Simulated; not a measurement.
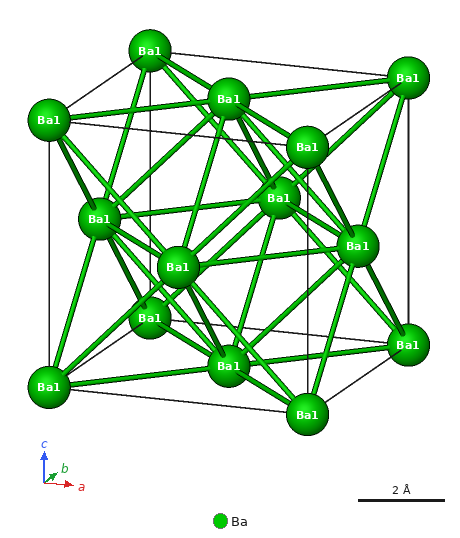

The starting point is a symmetric starting cell of Ba. Style: ball-and-stick. Shown: the conventional cell (4 times the calculation's cell), slightly off an axis. Lengths and directions refer to the drawn axes.

Level of theory: DFT r2SCAN, scalar-relativistic, plane waves, PAW. Settings: plane-wave cutoff 500 eV; k-point mesh 12 × 12 × 12; occupations gaussian; smearing width 0.1 eV; no spin polarisation.

The variant: All lengths are scaled by +0.6 % (volume +1.9 %), the atoms keeping their fractional coordinates. No relaxation follows. The starting cell wasn't computed here and needn't be at equilibrium, so the pressure needn't be due to the change alone.

Question: What is the effect?

Answer: The pressure is −0.2 GPa (not all of it need come from the change, since the unchanged cell can be under pressure at this level too). All forces vanish by symmetry. Among the bonded contacts that change: Ba–Ba 4.572 → 4.601 Å. The space group stays Fm-3m (No. 225).

Cost: the r2SCAN single point behind this needed 10 s on one thread (processor not recorded). The command was `dft run input.yaml --threads 1 --pin off --max-ram 1331MiB --backend cpu --events-out ev --progress --plain --runs-dir out`. The program was a development build.
